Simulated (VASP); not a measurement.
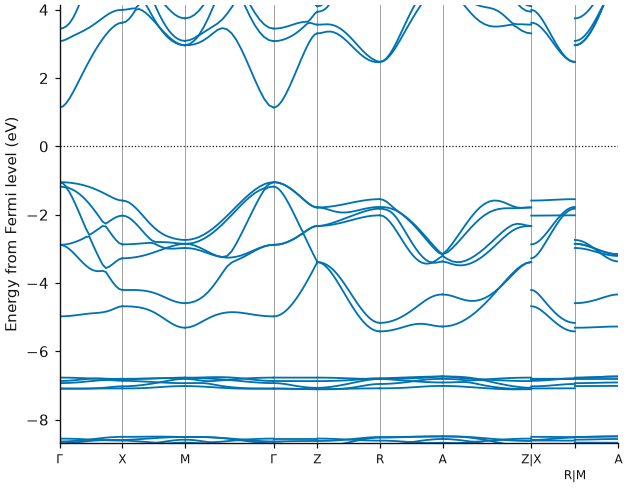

Band structure. Energies are counted from the Fermi level.

What lattice type does the k path imply?

Answer. A primitive tetragonal lattice: the path Γ–X–M–Γ–Z–R–A–Z|X–R|M–A runs through the special points of its Brillouin zone.

The VASP input:

POSCAR:
```
ZnCdSe2
1.0
    4.1504522600      0.0000000000      0.0000000000
    0.0000000000      4.1504522600      0.0000000000
    0.0000000000      0.0000000000      5.9619723100
Cd Se Zn
1 2 1
Direct
    0.0000000000      0.0000000000      0.0000000000
    0.5000000000      0.0000000000      0.2739225900
    0.0000000000      0.5000000000      0.7260774100
    0.5000000000      0.5000000000      0.5000000000
```

INCAR.step1:
```
SYSTEM = ZnCdSe2
PREC = Accurate
ENCUT = 520
EDIFF = 1E-5
ISMEAR = -1
SIGMA = 0.05
LREAL = .False.
LASPH = .True.
NELM = 80
ALGO = Normal
ISIF = 2
LWAVE = .True.
LCHARG = .False.
NBANDS = 26
GGA = PE
```

INCAR.step2:
```
SYSTEM = ZnCdSe2
PREC = Accurate
ENCUT = 520
EDIFF = 1E-6
ISMEAR = -1
SIGMA = 0.05
LREAL = .False.
LASPH = .True.
NELM = 80
ALGO = Normal
ISIF = 2
LWAVE = .False.
LCHARG = .False.
METAGGA = MBJ
NBANDS = 26
ISTART = 1
```

KPOINTS:
```
regular mesh
0
Gamma
  5 5 4
  0 0 0
```

KPOINTS_OPT:
```
path GXMGZRAZ,XR,MA
20
line-mode
reciprocal
 0.0000000000  0.0000000000  0.0000000000  G
 0.0000000000  0.5000000000  0.0000000000  X

 0.0000000000  0.5000000000  0.0000000000  X
 0.5000000000  0.5000000000  0.0000000000  M

 0.5000000000  0.5000000000  0.0000000000  M
 0.0000000000  0.0000000000  0.0000000000  G

 0.0000000000  0.0000000000  0.0000000000  G
 0.0000000000  0.0000000000  0.5000000000  Z

 0.0000000000  0.0000000000  0.5000000000  Z
 0.0000000000  0.5000000000  0.5000000000  R

 0.0000000000  0.5000000000  0.5000000000  R
 0.5000000000  0.5000000000  0.5000000000  A

 0.5000000000  0.5000000000  0.5000000000  A
 0.0000000000  0.0000000000  0.5000000000  Z

 0.0000000000  0.5000000000  0.0000000000  X
 0.0000000000  0.5000000000  0.5000000000  R

 0.5000000000  0.5000000000  0.0000000000  M
 0.5000000000  0.5000000000  0.5000000000  A
```

System: ZnCdSe2, space group P-4m2 (No. 115), 4 atoms in the cell.

Method: TB-mBJ, VASP PAW PBE potentials, release 64 (Cd, Se, Zn), no spin polarisation, no spin-orbit coupling, 5×5×4 k mesh, 520 eV cutoff (VASP 6.6.1).

Read off the fundamental gap and say whether it is direct.

Answer. A semiconductor. The gap along this path is 2.19 eV and direct: both edges lie at Γ.

What are the direct gaps at R, X and M?

Answer. The direct gaps are 4.02 eV at R, 5.21 eV at X and 5.70 eV at M.

How many bands meet at the valence-band top?

Answer. Two bands meet at the valence-band top at Γ: it is doubly degenerate (spin aside). The next level lies only 0.13 eV lower.

The PAW data sets were made with another functional. Spin-orbit coupling is left out, which matters for Se. This is a model potential built to give gaps, with no total energy. The cell comes from a database of computed structures, and whether it is the stable form of this composition wasn't checked.

Timing: the TB-mBJ band structure behind this (4 atoms in its input) took 3.5 min of wall time on one MPI rank of AMD EPYC 9R45 (Zen 5). The command was `mpirun -np 1 vasp_std > vasp.out`. The host was shared with other jobs.
